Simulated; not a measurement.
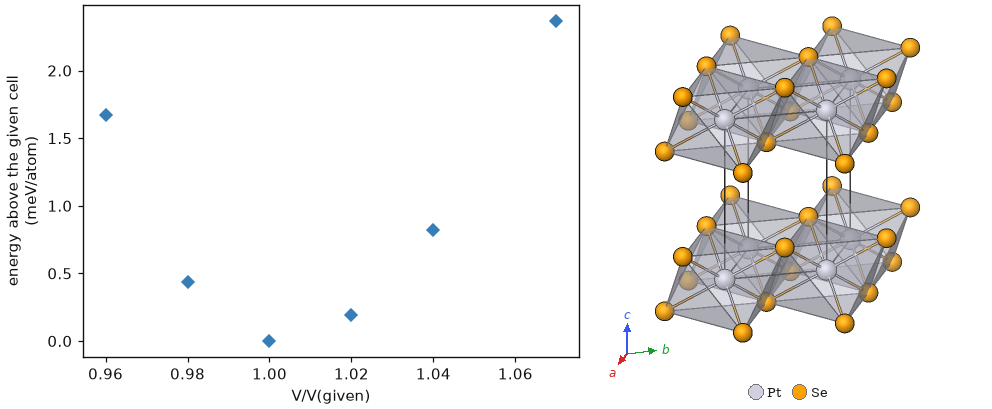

Plotted: energy above the given cell against V/V(given) for PtSe₂, space group P-3m1 (No. 164). The conventional cell is drawn beside the plot.

The given structure:
```yaml
crystal:
  lattice:
    - [3.71660, 0.00000, 0.00000]
    - [-1.85830, 3.21867, 0.00000]
    - [0.00000, 0.00000, 5.82973]
  atoms:
    - { symbol: Pt, position: [0.00000, 0.00000, 0.00000] }
    - { symbol: Se, position: [0.33333, 0.66667, 0.22497] }
    - { symbol: Se, position: [0.66667, 0.33333, 0.77503] }
```

Computed with an electronic-structure code: plane-wave density functional theory, PAW datasets, Gaussian smearing 0.05 eV: equation of state, the given cell scaled in volume with shape and atoms relaxed at each volume (as far as symmetry leaves them free). Level: r2SCAN, no spin polarisation.

```tsv
setting	value
PAW set	soft_2
wave cutoff	500 eV
k mesh	8×8×4
symmetry use	detected
```

V(given) is 23.25 Å³/atom.

From this curve and the settings, what does the calculation give for the pressure and gap on the k mesh at the same points?

The pressure falls from 0.592 GPa at V/V(given) 0.96 to −0.488 GPa at 1.07, and changes sign near 1.00. The gap on the k mesh stays open and runs from 0.387 eV at V/V(given) 0.96 to 0.985 eV at 1.07.

| V/V(given) | pressure (GPa) | gap on the k mesh (eV) |
| --- | --- | --- |
| 0.96 | 0.592 | 0.387 |
| 0.98 | 0.291 | 0.541 |
| 1.00 | 0.029 | 0.662 |
| 1.02 | −0.254 | 0.746 |
| 1.04 | −0.320 | 0.851 |
| 1.07 | −0.488 | 0.985 |

Caveats: no fit given, since scatter or the place of the minimum failed its tests.

Wall-clock times with 3 atoms in the input, where recorded: r2SCAN fixed-volume relaxation (5 runs), 13 to 14 s each; r2SCAN single point, 18 s. They ran on 4 threads of Arm Neoverse V1. Launch command: `dft run input.yaml --threads 4 --pin off --max-ram 7168MiB --backend cpu --events-out ev --progress --plain --runs-dir out`. The times give a sense of scale, and aren't a controlled comparison. The hosts were shared with other jobs. The program was a development build.
